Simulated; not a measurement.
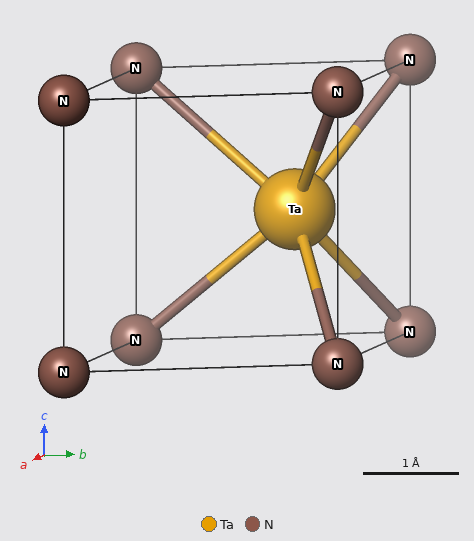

The input geometry (ball-and-stick view of the cell of the calculation, seen slightly off an axis). An atom can appear more than once, as a periodic image. Near neighbours in the periodic cell (some may lie outside the picture): Ta has 6 N at 2.23 to 2.25 Å and 8 Ta at 2.88 to 2.98 Å; N has 6 Ta at 2.23 to 2.25 Å.

**TaN: single-point calculation**

TaN (2 atoms in the cell), computed with DFT PBEsol, scalar-relativistic, plane waves, PAW, no spin polarisation.

The structure derives from an entry of the Crystallography Open Database. It belongs to a series of runs on one base structure; here: strain +0.0175 x Voigt [0, 1, 0, 0, 0, 0], atoms carried along.

**Input file**
```yaml
crystal:
  lattice:
    - [2.9379988584, 0.0, 0.0]
    - [-1.4689994292, 2.5889083265, 0.0]
    - [0.0, 0.0, 2.883]
  atoms:
    - { symbol: Ta, position: [0.3333333333, 0.6666666667, 0.5] }
    - { symbol: "N", position: [0.0, 0.0, 0.0] }
basis:
  ecutwfc: 420
kpoints:
  mp_grid: { grid: [18, 18, 16] }
hamiltonian:
  xc: pbesol
scf:
  occupations: { method: gaussian, width: 0.15 }
output:
  forces: true
  stress: true
  eigenvalues: true
  write_density: true
  write_potential: true
  elf: true
  volumetric_format: npy
```

Launch command:
```bash
dft run input.yaml --threads 1 --pin off --max-ram 2560MiB --backend cpu --events-out ev --progress --plain --runs-dir out
```

**The program's output**
```
Engine: dft, x86_64-unknown-linux-gnu
Pseudopotentials: kind: paw
Pseudopotential: Ta, paw, valence charge 13, recommended cutoff 420 eV (normal), Ta.paw
Pseudopotential: N, paw, valence charge 5, recommended cutoff 420 eV (normal), N.paw
Functional definition: PBEsol
  exchange = pbesol_x
  correlation = pbesol_c
Crystal: 2 atoms, lattice volume = 21.929 Å³
Basis set: ecut = 420 eV, 405 PW (Γ), exchange–correlation on 40×40×40 points (8 copies of the dense FFT grid, shifted against one another)
Bands: 13, of which v1, the nominal top of the filled ones, is band 9 counted from 1 (8 counted from 0)
Symmetry: 4 space group operations
Space group: Amm2 (ITA 38), of the structure as read, at distance tolerance 2.8e-5 Å
k-points: 819 of 5184 (time reversal used)
Non-local potential: Ta, projectors of the file, l = 0: 3, l = 1: 2, l = 2: 2, l = 3: 1
Non-local potential: N, projectors of the file, l = 0: 2, l = 1: 2, l = 2: 1
PAW form: soft (Blöchl's): semilocal exchange-correlation on the pseudo side does not see the compensation charge
PAW frozen core: Ta, regenerated for the run's functional, and the local potential with it (the file was generated under x = pbe(κ = 0.804, μ = 0.2195149727645171), c = pbe(β = 0.06672455060314922))
PAW frozen core: N, regenerated for the run's functional, and the local potential with it (the file was generated under x = pbe(κ = 0.804, μ = 0.2195149727645171), c = pbe(β = 0.06672455060314922))
PAW one-centre angular grid: Ta, 590 points (default); XC on 64 Gauss nodes
PAW one-centre angular grid: N, 110 points (default); XC on 64 Gauss nodes
Initial density: superposition of atomic densities (neutral atoms: chi_scale 0, normalization atom), corrected by the library's trained network
Initial wavefunctions: pseudopotential atomic-orbital guess
Functional: x = pbesol(κ = 0.804, μ = 0.12345679012345678), c = pbesol(β = 0.046)
SCF iter   1: F=—  HF=-10187.627330 eV  |F-HF|=—  |Δ(HF+E_count)|=         —  Δρ=1.66e-2  dr2=5.74e-2  ethr=1.77e-3  ⟨swp⟩=5.1  Hψ=52309  notcnv=0
preconditioner: auto → none  [metal: Δε(μ)=0.095 eV  Ē_g=10.814 eV  σ=0.150 eV  W_gap=0.34  n_scr=8 (ndim 8)  ℏωp=25.1 eV  f_vac=0.000  D(μ)=0.06/eV (n_scr^D=0)  sad-step TF]
SCF iter   2: F=—  HF=-10187.620969 eV  |F-HF|=—  |Δ(HF+E_count)|=   6.36e-3  Δρ=9.96e-3  dr2=2.41e-2  ethr=3.19e-4  ⟨swp⟩=1.0  Hψ=17199  notcnv=0
SCF iter   3: F=—  HF=-10187.615809 eV  |F-HF|=—  |Δ(HF+E_count)|=   5.16e-3  Δρ=1.02e-3  dr2=1.46e-4  ethr=1.34e-4  ⟨swp⟩=2.1  Hψ=13248  notcnv=0
SCF iter   4: F=—  HF=-10187.615740 eV  |F-HF|=—  |Δ(HF+E_count)|=   6.86e-5  Δρ=2.11e-4  dr2=6.13e-6  ethr=8.10e-7  ⟨swp⟩=2.2  Hψ=17209  notcnv=0
SCF iter   5: F=—  HF=-10187.615756 eV  |F-HF|=—  |Δ(HF+E_count)|=   1.56e-5  Δρ=1.74e-5  dr2=2.96e-8  ethr=3.40e-8  ⟨swp⟩=2.3  Hψ=15005  notcnv=0
SCF iter   6: F=-10187.615756 eV  HF=-10187.615756 eV  |F-HF|=7.82e-11  |Δ(HF+E_count)|=   4.17e-9  Δρ=3.28e-6  dr2=7.24e-10  ethr=1.65e-10  ⟨swp⟩=6.2  Hψ=63773  notcnv=0
SCF 1 converged in 6 iterations: F = -10187.615756 eV  dr2 = 7.24e-10
  greatest PAW one-centre occupation: 1.000 electrons in one spin orbital (limit 2), on the Ta atom at site 0 (counted from 0), in its partial waves of l = 0
SCF converged after 6 iterations
Free energy (F): -10187.615756 eV
Harris-Foulkes:  -10187.615756 eV  (|F-HF|=7.82e-11)
Internal energy: -10187.615129 eV  (E = F + TS)
E sigma→0 (E₀):  -10187.615442 eV
Entropy (-TS):   -0.000627 eV (-0.313 meV/atom)
Fermi energy:    19.674598 eV
--- Per-component energies (eV) ---
  E_band       = -61.013205
  E_kinetic    = 497.595597
  E_local      = -617.223479  (includes V_loc(G=0)·N_el)
  E_nonlocal   = 62.233291
  E_hartree    = 206.104566
  E_xc         = -277.510233
  E_vxc        = -281.156269  (∫ρ·V_xc dr)
  E_paw        = -8395.116464  (= ΣΔE_a)
  E_vpaw       = -134.671364  (= ΣTr[D̂ρ^β])
  E_aug_tail   = 0.000196  (compensation charges beyond the density's cutoff)
  E_ewald      = -1663.940349
  E_core_change = 0.241745  (= ΣΔE_core)
  E_smearing   = -0.000627  (= −TS)
  E_closure    = 0.000000  (closes the sum)
  Σ components = -10187.615756   (vs F -10187.615756, Δ=0.00e0)
--- Forces (eV/Å), atoms counted from 1 ---
  atom   1  Ta     0.00000000    -0.01666530     0.00000000
  atom   2  N      0.00000000     0.01666960     0.00000000
  max |Σ_I F_I| component: 4.30e-6 eV/Å
--- Stress (GPa, compression-positive) ---
       -8.064884       0.000000       0.000000
        0.000000     -15.445587       0.000000
        0.000000       0.000000      -7.363417
  P = ⅓ Tr σ = -10.2913 GPa (-102.913 kbar)
--- Band table (eV; the first three rows and the last of 819) ---
  k-point 0: bands = ["-48.7333", "-15.0635", "-14.8610", "-14.8235", "2.1003", "15.0236", "15.2406", "15.5839", "16.8485", "21.6941", "23.1428", "23.3627", "23.5669"]
  k-point 1: bands = ["-48.7314", "-15.1011", "-14.8579", "-14.8204", "2.1802", "15.0499", "15.2683", "15.2716", "17.1128", "21.8447", "22.5346", "22.7079", "24.0295"]
  k-point 2: bands = ["-48.7259", "-15.2071", "-14.8492", "-14.8117", "2.4116", "14.5487", "15.1646", "15.3605", "17.6942", "21.7229", "21.9087", "22.2554", "24.3914"]
  k-point 818: bands = ["-48.6143", "-15.7333", "-15.5031", "-15.1276", "4.1483", "12.2099", "12.8798", "15.5145", "18.6772", "23.5248", "24.6579", "25.7036", "26.6778"]
```

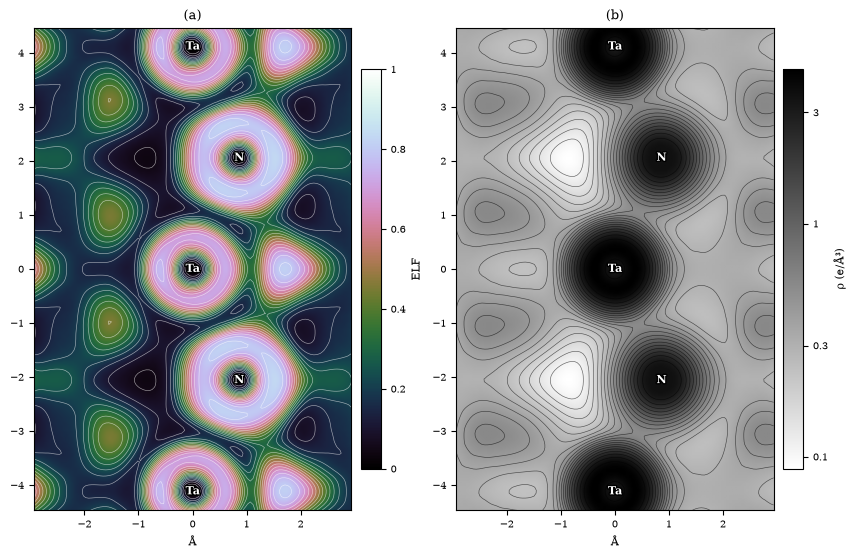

(a) electron localisation function; (b) valence charge density (pseudo) on the (110) plane of the conventional cell. The section cuts through Ta and N sites. Ta–N (2.23 Å): ρ is about 0.54 e/Å³ halfway; the ELF is about 0.20 at the midpoint (a polar contact without a shared pair, in a metal). Away from the nuclei the density in this plane falls to 0.09 e/Å³ at its lowest. The strong features right at Ta lie inside the PAW spheres (semicore, d or f shells) and say nothing about bonding. The plotted fields are those of the smooth pseudo-waves, so they aren't physical inside the PAW spheres.

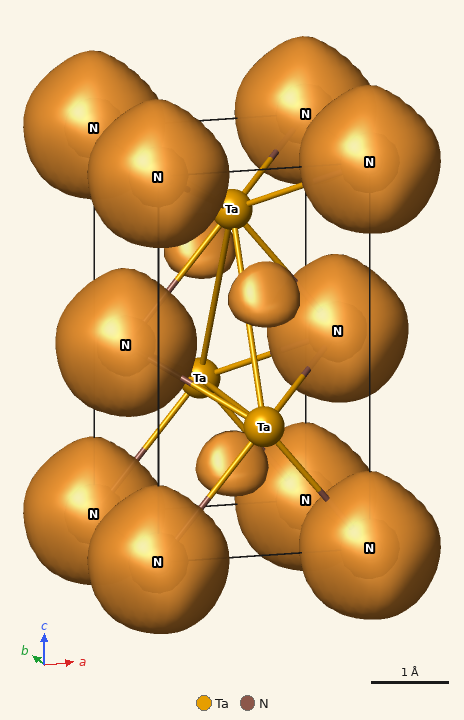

Isosurface of the ELF at 0.6 (orange), seen slightly off an axis. Core shells and regions of very low density are left out. Sticks mark near contacts. The outline is the cell set on symmetry axes. Profiles from the grid: Ta–N (2.23 Å): the ELF is about 0.20 at the midpoint; a polar contact without a shared pair, in a metal. Ta–Ta (2.88 Å): the ELF is about 0.25 at the midpoint (no localised pair between them).

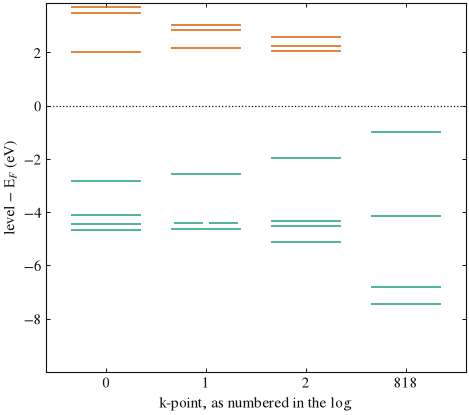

Kohn–Sham levels near the Fermi level (dotted) at the few k-points that the log prints; levels within 0.02 eV of each other stand side by side. The system is metallic on the full mesh.

**Results in brief**

- outcome: converged
- space group (tolerance 0.01 Å): Amm2 (38)
- electrons treated: 18
- free energy: −10187.6158 eV
- Fermi energy: 19.675 eV
- gap on the k-point mesh: none (metallic)
- pressure: −10.29 GPa
- largest force (length of the vector): 0.017 eV/Å
- hardware: 1 thread of Intel Xeon @ 2.50GHz (Skylake/Cascade Lake), 32 GiB of memory available, shared host
- wall time: 24 s
- peak memory: 0.61 GiB

**Notes**

Spin–orbit coupling is left out, which matters for Ta.
